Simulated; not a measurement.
```cif
data_structure
_symmetry_space_group_name_H-M 'P 1'
_symmetry_Int_Tables_number 1
_cell_length_a 2.5424
_cell_length_b 2.5733
_cell_length_c 2.7501
_cell_angle_alpha 64.714
_cell_angle_beta 87.389
_cell_angle_gamma 61.364
_cell_volume 13.99
loop_
_atom_site_label
_atom_site_type_symbol
_atom_site_fract_x
_atom_site_fract_y
_atom_site_fract_z
_atom_site_occupancy
Ir1 Ir 0.00000 0.00000 0.00000 1
```

Space group P-1; computed pressure about 29 GPa in this cell.

Level of theory: Kohn-Sham DFT of a periodic cell, PBE, built-in PAW.

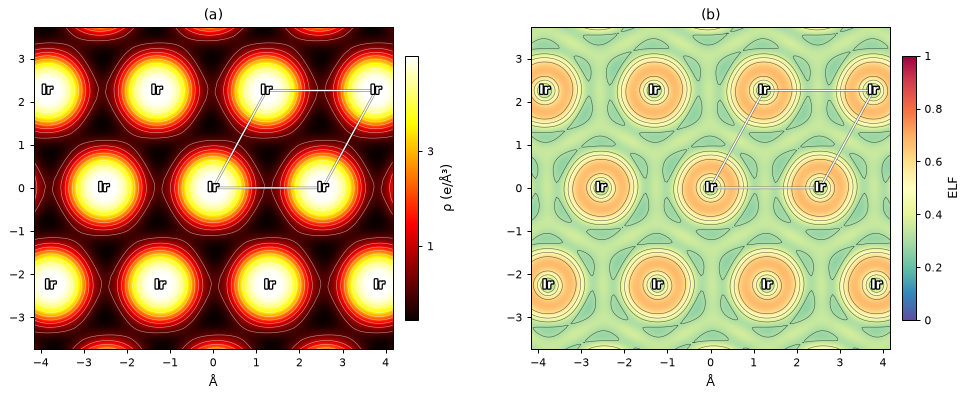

Ir. (a) valence charge density (pseudo); (b) ELF on the (001) plane of the conventional cell.

Core electrons are frozen (PAW), and the valence fields are smoothed inside the atomic spheres.

Question: What do the fields say about this system?

Answer: Atoms in the plane: Ir. Ir–Ir (2.54 Å): ρ is about 0.6 e/Å³ halfway; the ELF is about 0.35 at the midpoint. Ir–Ir (2.61 Å): the density is about 0.53 e/Å³ at the midpoint; the ELF is about 0.35 at the midpoint. Between the atoms the lowest density in this plane is 0.42 e/Å³. The features right at Ir lie inside the PAW spheres, where the map follows smoothed inner orbitals and isn't to be read closely.

Question: Metal or insulator at this level of theory?

Answer: It has no gap at the Fermi level in this calculation.

Cost: the PBE band structure behind this took 7.1 s of wall time on 2 threads of Intel Xeon at 2.7 GHz, with a peak memory of 0.46 GiB. The command was `dft run input.yaml --threads 2 --pin off --max-ram 5632MiB --backend cpu --events-out ev --progress --plain --runs-dir out`. The host was shared, and the program was a development build.
